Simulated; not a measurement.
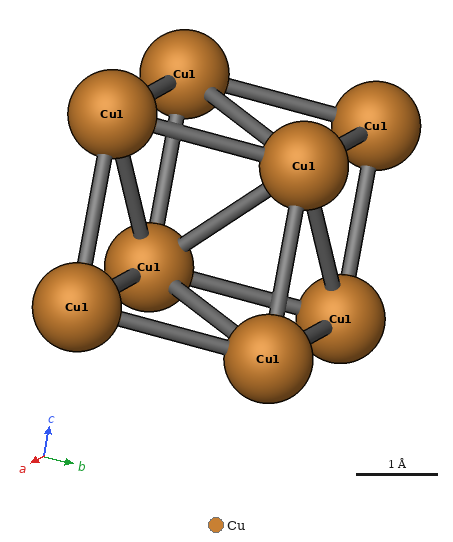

**Figure 1.** The structure as given in the input (ball-and-stick view of the reduced cell, seen slightly off an axis; atoms are numbered from 1 in the order of the input).

## What a change does: single-point calculation on Cu

System: Cu (I4/mmm, 1 atom in the cell).
Method of the first run: DFT PBE, scalar-relativistic, plane waves, PAW, no spin polarisation.

The structure derives from an entry of the Crystallography Open Database. Text and figures count atoms from 1; the logs count them from 0 in places.

Input, the first run:
```yaml
crystal:
  lattice:
    - [0.0, 1.8075, 1.7803875]
    - [1.8075, 0.0, 1.7803875]
    - [1.8075, 1.8075, 0.0]
  atoms:
    - { symbol: Cu, position: [0.0, 0.0, 0.0] }
basis:
  ecutwfc: 650.0
kpoints:
  mp_grid: { grid: [22, 22, 22] }
hamiltonian:
  xc: pbe
scf:
  occupations: { method: gaussian, width: 0.15 }
output:
  forces: true
  stress: true
  eigenvalues: true
```

Command:
```bash
dft run input.yaml --threads 1 --pin off --max-ram 2560MiB --backend cpu --events-out ev --progress --plain --runs-dir out
```

Hardware: 1 thread of Intel Xeon @ 2.50GHz (Skylake/Cascade Lake), 32 GiB of memory available, shared host.

Output, shortened to warnings, some set-up lines, iterations and results (the first run):
```
Basis set: ecut = 650 eV, 427 PW (Γ), exchange–correlation on 48×48×48 points (8 copies of the dense FFT grid, shifted against one another)
Symmetry: 16 space group operations
k-points: 834 of 10648
Initial density: superposition of atomic densities (neutral atoms: chi_scale 0, normalization atom), corrected by the library's trained network
[...]
SCF iter   1: F=—  HF=-6625.175841 eV  |F-HF|=—  |Δ(HF+E_count)|=         —  Δρ=1.47e-3  dr2=1.25e-4  ethr=1.77e-3  ⟨swp⟩=5.0  Hψ=59037  notcnv=0
SCF iter   2: F=—  HF=-6625.175934 eV  |F-HF|=—  |Δ(HF+E_count)|=   9.30e-5  Δρ=7.30e-4  dr2=2.94e-5  ethr=6.59e-7  ⟨swp⟩=2.1  Hψ=23152  notcnv=0
SCF iter   3: F=—  HF=-6625.175943 eV  |F-HF|=—  |Δ(HF+E_count)|=   9.05e-6  Δρ=1.03e-4  dr2=6.49e-7  ethr=1.55e-7  ⟨swp⟩=1.6  Hψ=12452  notcnv=0
SCF iter   4: F=-6625.175943 eV  HF=-6625.175943 eV  |F-HF|=5.22e-8  |Δ(HF+E_count)|=   1.98e-7  Δρ=3.18e-5  dr2=2.80e-8  ethr=3.42e-9  ⟨swp⟩=2.1  Hψ=15653  notcnv=0
SCF iter   5: F=-6625.175943 eV  HF=-6625.175943 eV  |F-HF|=6.09e-11  |Δ(HF+E_count)|=   5.96e-8  Δρ=1.11e-6  dr2=6.10e-11  ethr=1.47e-10  ⟨swp⟩=2.0  Hψ=16277  notcnv=0
SCF iter   6: F=-6625.175943 eV  HF=-6625.175943 eV  |F-HF|=3.64e-12  |Δ(HF+E_count)|=  4.37e-11  Δρ=2.37e-7  dr2=1.35e-12  ethr=1.00e-12  ⟨swp⟩=2.0  Hψ=37383  notcnv=0
SCF 1 converged in 6 iterations: F = -6625.175943 eV  dr2 = 1.35e-12
SCF converged after 6 iterations
Free energy (F): -6625.175943 eV
Harris-Foulkes:  -6625.175943 eV  (|F-HF|=3.64e-12)
Internal energy: -6625.173183 eV  (E = F + TS)
E sigma→0 (E₀):  -6625.174563 eV
Entropy (-TS):   -0.002760 eV (-2.760 meV/atom)
Fermi energy:    17.098728 eV
--- Per-component energies (eV) ---
  E_band       = -353.962813
  E_kinetic    = 300.055986
  E_local      = -4023.058763  (includes V_loc(G=0)·N_el)
  E_nonlocal   = 390.323128
  E_hartree    = 1773.488004
  E_xc         = -89.700873
  E_vxc        = -115.769956  (∫ρ·V_xc dr)
  E_paw        = -1663.188654  (= ΣΔE_a)
  E_vpaw       = -452.489322  (= ΣTr[D̂ρ^β])
  E_aug_tail   = 0.000126  (compensation charges beyond the density's cutoff)
  E_ewald      = -3313.092138
  E_smearing   = -0.002760  (= −TS)
  E_closure    = -0.000000  (closes the sum)
  Σ components = -6625.175943   (vs F -6625.175943, Δ=0.00e0)
--- Forces (eV/Å), atoms counted from 1 ---
  atom   1  Cu    -0.00000000    -0.00000000    -0.00000000
  max |Σ_I F_I| component: 8.32e-32 eV/Å
--- Stress (GPa, compression-positive) ---
        3.769246      -0.000000       0.000000
       -0.000000       3.769246       0.000000
        0.000000       0.000000       4.649106
  P = ⅓ Tr σ = 4.0625 GPa (40.625 kbar)
```

For the second run the input was changed thus:
```diff
+  max_iter: 50
+magnetization:
+  spin_polarized: true
+  initial_magnetization: 1
```

What does this change do to the results?

The energy is the same within 0.01 meV per atom. With spin allowed, the absolute moment of the cell comes to 0.00 μB. The SCF takes 14 iterations against 6. On the same kind of shared host the second run took about 3.4 times as long. The two runs start from different initial densities, which also moves the count.

Output, shortened to warnings, some set-up lines, iterations and results (the second run):
```
WARN: the starting moments were not kept: the SCF closed with an absolute magnetisation of 4.1e-7 μB, where they sum to 1 μB in size (1 site). That is at most 0.1 of that sum. Measured as dr2_m measures the in/out step, that magnetisation stands 1.0e-13 eV from none, at or under the dr2_threshold of 1.0e-7 eV: it is no larger than a step whose dr2_m would equal this threshold. The system may hold …
Basis set: ecut = 650 eV, 427 PW (Γ), exchange–correlation on 48×48×48 points (8 copies of the dense FFT grid, shifted against one another)
Symmetry: 16 space group operations
k-points: 834 of 10648
Initial density: superposition of atomic densities (chi_scale 0.1, normalization cell)
[...]
SCF iter   1: F=—  HF=-6625.165941 eV  |F-HF|=—  |Δ(HF+E_count)|=         —  Δρ=1.76e-1 (↑1.76e-1 ↓1.49e-1)  dr2=7.52e0  dr2_m=2.18e-2  M=1.000 μB ∫|m|=1.000 μB  β_m=1.00  …
SCF iter   2: F=—  HF=-6625.507022 eV  |F-HF|=—  |Δ(HF+E_count)|=         —  Δρ=1.89e-1 (↑5.59e-2 ↓1.89e-1)  dr2=1.19e0  dr2_m=1.50e0  M=0.065 μB ∫|m|=0.091 μB  β_m=0.30  …
SCF iter   3: F=—  HF=-6625.154182 eV  |F-HF|=—  |Δ(HF+E_count)|=   3.53e-1  Δρ=1.15e-1 (↑1.15e-1 ↓4.61e-2)  dr2=4.13e-1  dr2_m=6.70e-1  M=0.087 μB ∫|m|=0.115 μB  β_m=0.30  …
SCF iter   4: F=—  HF=-6625.125574 eV  |F-HF|=—  |Δ(HF+E_count)|=   2.86e-2  Δρ=6.71e-2 (↑6.71e-2 ↓5.70e-2)  dr2=1.79e-2  dr2_m=4.09e-1  M=0.050 μB ∫|m|=0.080 μB  β_m=0.30  …
SCF iter   5: F=—  HF=-6625.144255 eV  |F-HF|=—  |Δ(HF+E_count)|=   1.87e-2  Δρ=4.80e-2 (↑4.80e-2 ↓4.48e-2)  dr2=1.08e-3  dr2_m=2.30e-1  M=0.035 μB ∫|m|=0.062 μB  β_m=0.30  …
[... 5 lines ...]
SCF iter  11: F=—  HF=-6625.175934 eV  |F-HF|=—  |Δ(HF+E_count)|=   1.36e-5  Δρ=2.64e-4 (↑2.64e-4 ↓1.62e-4)  dr2=2.00e-6  dr2_m=4.28e-6  M=-0.000 μB ∫|m|=0.002 μB  β_m=0.79  …
SCF iter  12: F=—  HF=-6625.175943 eV  |F-HF|=—  |Δ(HF+E_count)|=   8.67e-6  Δρ=3.24e-5 (↑1.76e-5 ↓3.24e-5)  dr2=2.34e-8  dr2_m=6.26e-8  M=-0.000 μB ∫|m|=0.000 μB  β_m=0.89  …
SCF iter  13: F=—  HF=-6625.175943 eV  |F-HF|=—  |Δ(HF+E_count)|=   1.08e-7  Δρ=5.08e-6 (↑5.08e-6 ↓2.49e-6)  dr2=5.26e-10  dr2_m=1.47e-9  M=-0.000 μB ∫|m|=0.000 μB  β_m=0.95  …
SCF iter  14: F=-6625.175943 eV  HF=-6625.175943 eV  |F-HF|=7.28e-12  |Δ(HF+E_count)|=   1.94e-9  Δρ=1.94e-7 (↑1.94e-7 ↓1.24e-7)  dr2=5.73e-12  dr2_m=3.13e-13  M=-0.000 μB …
SCF 1 converged in 14 iterations: F = -6625.175943 eV  dr2 = 5.73e-12
WARN: the starting moments were not kept: the SCF closed with an absolute magnetisation of 4.1e-7 μB, where they sum to 1 μB in size (1 site). That is at most 0.1 of that sum. Measured as dr2_m measures the in/out step, that magnetisation stands 1.0e-13 eV from none, at or under the dr2_threshold …
SCF converged after 14 iterations
Magnetization: -0.0000 μB (9.5000 up, 9.5000 down)
Absolute magnetization: 0.0000 μB (∫|ρ↑−ρ↓|, with the PAW one-centre terms)
Spin contamination: 0.0000 ħ² per cell (⟨S²⟩ above its minimum at these occupations)
Per-site moments (μB) at R_I (Å): [(7.816206165911921e-8, 1.046550456803666)]
Free energy (F): -6625.175943 eV
Harris-Foulkes:  -6625.175943 eV  (|F-HF|=7.28e-12)
Internal energy: -6625.173183 eV  (E = F + TS)
E sigma→0 (E₀):  -6625.174563 eV
Entropy (-TS):   -0.002760 eV (-2.760 meV/atom)
Fermi energy:    17.098731 eV
--- Per-component energies (eV) ---
  E_band       = -353.962732
  E_kinetic    = 300.055995
  E_local      = -4023.058475  (includes V_loc(G=0)·N_el)
  E_nonlocal   = 390.323083
  E_hartree    = 1773.487758
  E_xc         = -89.700883
  E_vxc        = -115.769969  (∫ρ·V_xc dr)
  E_paw        = -1663.188650  (= ΣΔE_a)
  E_vpaw       = -452.489212  (= ΣTr[D̂ρ^β])
[...]
```

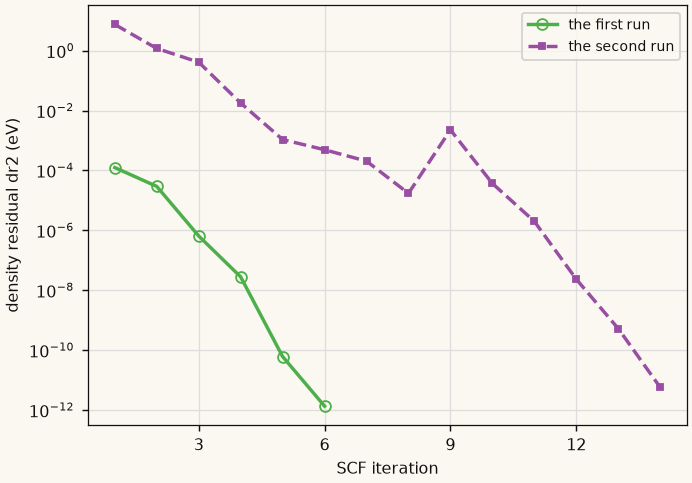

**Figure 2.** Convergence of the two runs: density residual dr2 against the SCF iteration. The first run takes 6 iterations in all, and the second run takes 14.

The two runs side by side:

| quantity | the first run | the second run |
| --- | --- | --- |
| outcome | converged | converged |
| free energy per atom (eV) | −6625.1759 | −6625.1759 |
| energy per atom, smearing taken to zero (eV) | −6625.1746 | −6625.1746 |
| gap on the mesh (eV) | 0.00 | 0.00 |
| pressure (GPa) | 4.06 | 4.06 |
| largest force (eV/Å) | 0.000 | 0.000 |
| SCF iterations | 6 | 14 |
| irreducible k-points | 834 | 834 |
| plane waves at Γ | 427 | 427 |
| net moment of the cell (μB) | – | 0.00 |
| absolute moment of the cell (μB) | – | 0.00 |
| wall time (shared host) | 13 s | 42 s |

For the second run: The input was spoiled on purpose: a spin that needn't suit the system (`magnetization`). It hardly changed the energy here: the run converged to that of the sound run within 1 meV per atom. Warnings: starting moments were lost or changed.
